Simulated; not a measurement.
A series of calculations on SrTl

Part 1: Relaxation

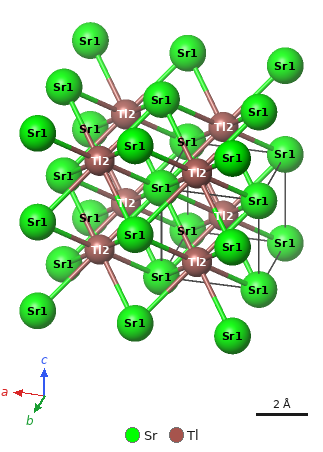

This is the input geometry for a relaxation of a crystal of SrTl (set up in Pm-3m). A ball-and-stick model of the cell of the calculation, repeated 2 × 2 × 2 with one cell outlined, seen from a free direction.

Case: relaxed at 2 GPa.

The calculation used DFT PBEsol, scalar-relativistic, plane waves, PAW.

Input file:
```yaml
crystal:
  lattice:
    - [3.9957478133, 0.0, 0.0]
    - [0.0, 3.9957478133, 0.0]
    - [0.0, 0.0, 3.9957478133]
  atoms:
    - { symbol: Sr, position: [0.0, 0.0, 0.0] }
    - { symbol: Tl, position: [0.5, 0.5, 0.5] }
basis:
  ecutwfc: 420
kpoints:
  mp_grid: { grid: [10, 10, 10] }
hamiltonian:
  xc: pbesol
scf:
  occupations: { method: gaussian, width: 0.1 }
output:
  forces: true
  stress: true
  eigenvalues: true
relax:
  adjacent_minimum: "off"
  f_tol: 0.008
  max_steps: 50
  cell: { stress_tol: 0.08, p_target: 2.0 }
```

Run as
```bash
dft run input.yaml --threads 1 --pin off --max-ram 2560MiB --backend cpu --events-out ev --progress --plain --runs-dir out
```

**What does the optimiser find from here?**

No atom moves by more than 0.005 Å relative to the cell. The volume changes by −3.8 %, with a = b = c 3.996 → 3.944 Å (−1.3 %). Near-neighbour distances that change, for instance: Sr1–Tl2 3.460 → 3.416 Å. The space group stays Pm-3m (No. 221). Over 2 accepted moves (3 points after the start) the energy rises by 9.8 meV per atom. With the target pressure of 2 GPa, the enthalpy E + pV changes by −5.5 meV per atom. All forces vanish by symmetry, so only the cell relaxes. Pressure: 0.61 GPa at the start and 2.01 GPa at the end. The SCF was repeated once at an unchanged geometry on a basis and grid sized afresh for the cell, which shifted the energy by 0.2 meV per atom at most.

Step by step:

```
step  E − E(0), meV/atom  pressure, GPa  volume, Å³/atom                      note
   0                0.00           0.61           31.898                          
   1                8.01           1.84           30.811                          
   2                9.64           2.01           30.674                          
   3                9.81           2.01           30.674  same geometry, new basis
```

The end point in the same view:

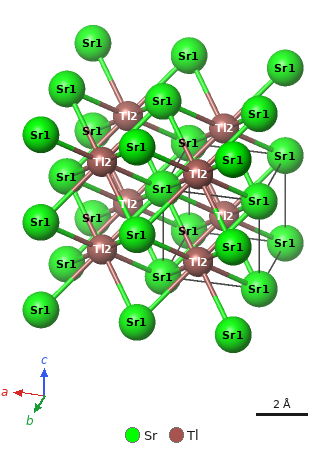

Part 2: Relaxation

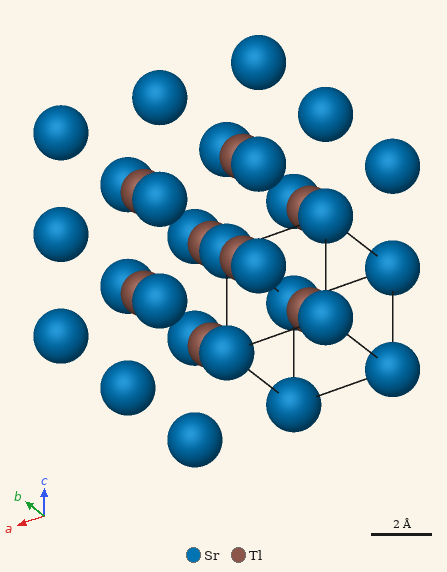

This is the input geometry for a relaxation of crystalline SrTl (set up in Pm-3m). Style: spheres-only. Shown: the cell of the calculation, repeated 2 × 2 × 2 with one cell outlined, from a free direction.

Case: relaxed at -2 GPa.

All numbers below come from DFT PBEsol, scalar-relativistic, plane waves, PAW.

Input
```yaml
crystal:
  lattice:
    - [4.0473051385, 0.0, 0.0]
    - [0.0, 4.0473051385, 0.0]
    - [0.0, 0.0, 4.0473051385]
  atoms:
    - { symbol: Sr, position: [0.0, 0.0, 0.0] }
    - { symbol: Tl, position: [0.5, 0.5, 0.5] }
basis:
  ecutwfc: 420
kpoints:
  mp_grid: { grid: [10, 10, 10] }
hamiltonian:
  xc: pbesol
scf:
  occupations: { method: gaussian, width: 0.1 }
output:
  forces: true
  stress: true
  eigenvalues: true
relax:
  adjacent_minimum: "off"
  f_tol: 0.008
  max_steps: 50
  cell: { stress_tol: 0.08, p_target: -2.0 }
```

Command:
```bash
dft run input.yaml --threads 1 --pin off --max-ram 2560MiB --backend cpu --events-out ev --progress --plain --runs-dir out
```

Predict the outcome.

Answer. No atom moves by more than 0.005 Å relative to the cell. The drawn cell changes as follows: a = b = c 4.047 → 4.127 Å (+2.0 %); the volume changes by +6.0 %. Among the contacts that change: Sr1–Tl2 3.505 → 3.574 Å. The space group stays Pm-3m (No. 221). After 2 accepted moves (3 points after the start) the energy has risen by 16.0 meV per atom. With the target pressure of -2 GPa, the enthalpy E + pV changes by −8.9 meV per atom. All forces vanish by symmetry, so only the cell relaxes. The pressure goes from −0.55 to −1.94 GPa. At 1 point the geometry stayed and the basis and grid were re-selected for the new cell (energy shift of 0.2 meV per atom at most each time).

The end point in the same view:

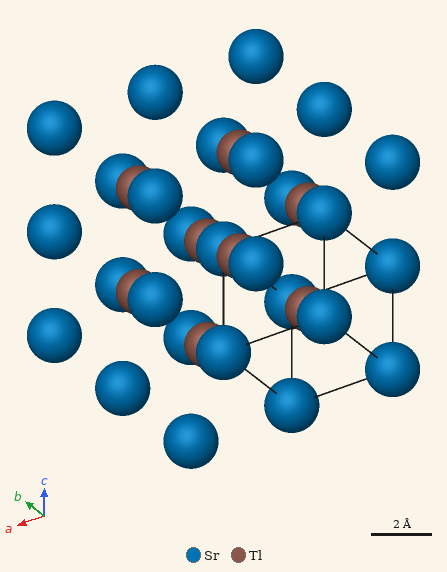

Part 3: A change

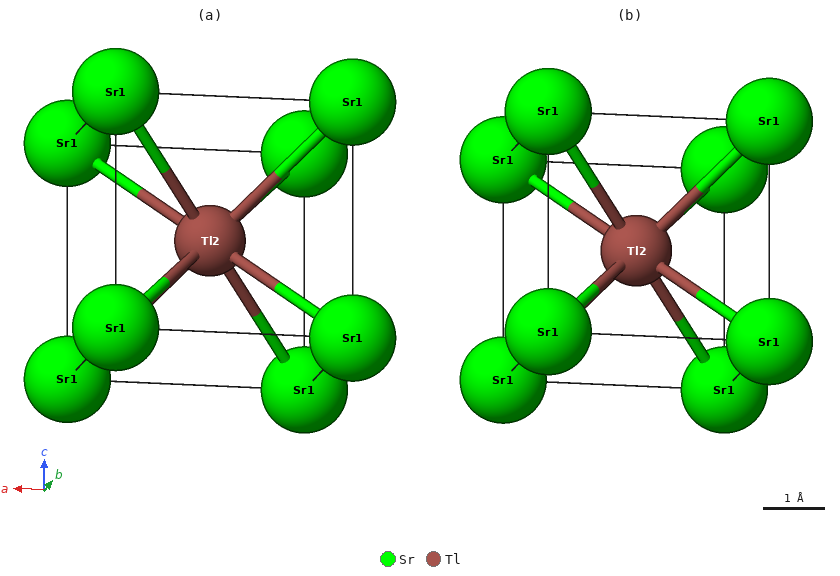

Left: crystalline SrTl (set up in Pm-3m). Right: the same structure after one change, at the same scale. Style: ball-and-stick. Shown: the cell of the calculation, from a free direction.

Method: DFT PBEsol, scalar-relativistic, plane waves, PAW. Set-up: plane-wave cutoff 420 eV; occupations gaussian; smearing width 0.1 eV; no spin polarisation. The k-mesh is chosen for each cell (10×10×10, 12×12×12).

The crystal is put under a hydrostatic pressure of 10 GPa. Cell and atoms are relaxed at that pressure.

> What does the change do?

The energy rises by 158 meV per atom. (The two runs use different k-meshes.) Pressure: 0.0 GPa before, 10.0 GPa after. Cell: a = b = c 4.021 → 3.753 Å (−6.7 %). Volume −18.7 %. No atom moves by more than 0.005 Å relative to the cell. Among the bonded contacts that change: Sr–Tl 3.483 → 3.250 Å. The space group stays Pm-3m (No. 221).

Timing: 4 of the runs behind this (inputs of 2 atoms) needed 14 to 16 s of wall time each, on one thread of Arm Neoverse V1. Of these: PBEsol cell relaxation, 16 s. The hosts were shared, so the times are rough. The program was a development build.
